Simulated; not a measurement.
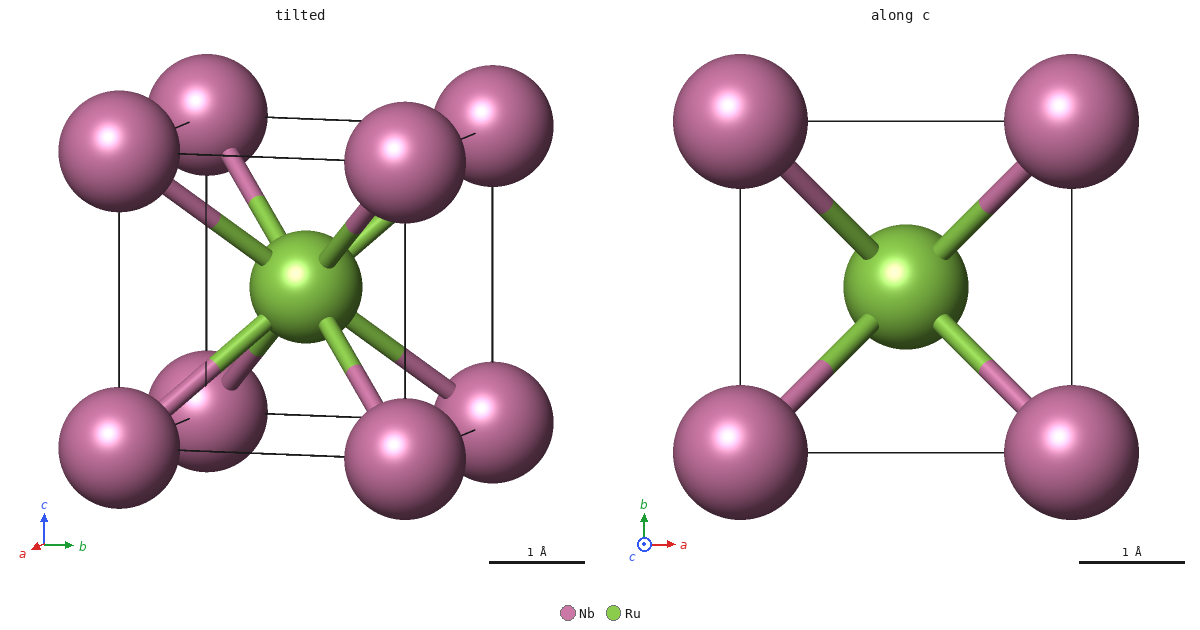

Ball-and-stick drawing of the structure, looking slightly off an axis and along the c axis. The conventional unit cell is drawn as a box. Cell: a = 3.17 Å, b = 3.17 Å, c = 3.17 Å, α = 90.00°, β = 90.00°, γ = 90.00°.

Provenance: a structure as deposited in the Crystallography Open Database. Earlier steps of the study may have refined or changed the cell and positions. It went into a calculation with the program.

In words:

Answer. The stoichiometry is NbRu. The atoms follow space group Pm-3m (No. 221); the Bravais lattice is primitive cubic. Among the common structure types it is caesium chloride (CsCl, B2) type. The cell holds 2 atoms (1 Nb, 1 Ru), Z = 1. Around each Nb lie eight Ru in a cubic arrangement at about 2.7 Å. Ru is surrounded by eight Nb in a cubic arrangement at about 2.7 Å. Some metal-metal contacts may not be counted. The bonds build a three-dimensional framework.

Level of theory and settings: DFT PBE, scalar-relativistic, plane waves, PAW, wavefunction cutoff 420 eV, a 14×14×14 k-point grid, Gaussian smearing of 0.1 eV, no spin polarisation.

Is it conducting or gapped at this level?

Answer. No gap: in this calculation bands cross the Fermi level.

What does a Bader analysis give?

Answer. Nb +1.03 e; Ru -1.03 e.

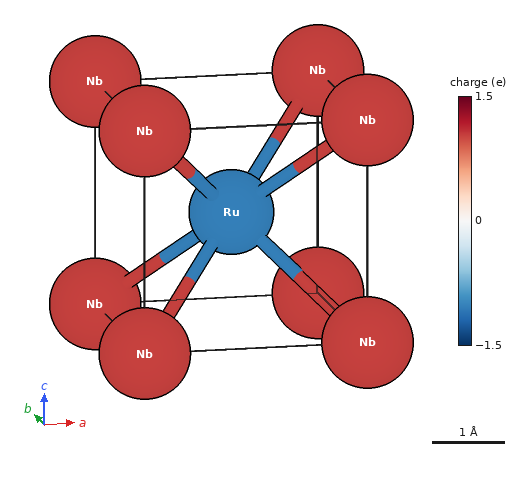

The atoms coloured by those charges. The run's cell of 2 atoms is drawn.

Can this geometry be taken as optimised?

Answer. Yes. All forces vanish to within 0.01 eV/Å. The pressure is 0.0 GPa, close to zero.

Cost: a run of the PBE single point behind this (2 atoms in its input) took 24 s of wall time on one thread of Arm Neoverse V1. Command: `dft run input.yaml --threads 1 --pin off --max-ram 2560MiB --backend cpu --events-out ev --progress --plain --runs-dir out`. The host was shared with other jobs. The program was a development build.
